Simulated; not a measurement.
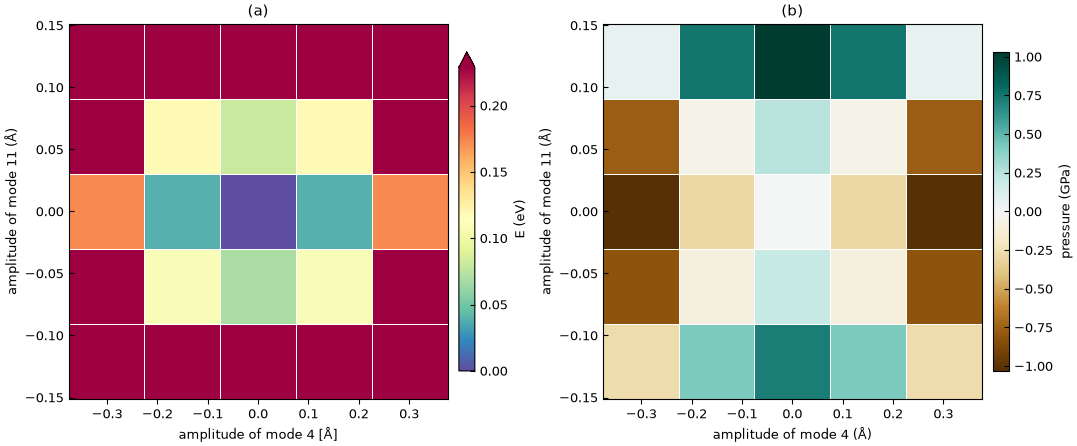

GaP (R-3m, No. 166; 4 atoms in the cell). The energy is mapped over two normal modes frozen in (zone-centre modes of the 4-atom cell of this scan). The first coordinate is: amplitude of mode 4 (69 cm⁻¹), largest displacement; the second: amplitude of mode 11 (365 cm⁻¹), largest displacement. Nothing is relaxed (the cell and all other modes fixed). The scan uses a 5 × 5 grid; 15 points were computed and 10 follow by symmetry. Points are written as (first, second). All energies are given in eV per cell relative to the lowest grid point. The band gap closes in part of the range. The calculation used DFT PBEsol, scalar-relativistic, plane waves, PAW. Settings: cutoff 420 eV, k-mesh 9×9×9, gaussian smearing 0.05 eV, no spin polarisation.

Panel (a) is the energy; panel (b) is the computed pressure, in GPa.

In the figure: one coloured cell a grid point, one colour for all values above the top of the scale.

Q: How does the pressure vary over the map, and what is it at the lowest grid point?

A: It runs from −1.01 GPa at (−0.30 Å, 0.000 Å) to 1.03 GPa at (0.00 Å, 0.121 Å). At the lowest grid point, (0.00 Å, 0.000 Å), it is 0.01 GPa.

```csv
"second ↓, first →",−0.30,−0.15,0.00,0.15,0.30
0.121,0.07,0.75,1.03,0.75,0.07
0.060,−0.77,−0.05,0.24,−0.05,−0.77
0.000,−1.01,−0.29,0.01,−0.29,−1.01
−0.060,−0.81,−0.09,0.20,−0.09,−0.81
−0.121,−0.27,0.42,0.72,0.42,−0.27
```

PAW datasets: the set soft_1.

Timing: the run behind this (4 atoms in its input) took 17 min of wall time on one thread of Arm Neoverse N1. Launch command: `dft run input.yaml --threads 1 --pin off --max-ram 2048MiB --backend cpu --events-out ev --progress --plain --runs-dir out`. The host was shared, and the program was a development build.
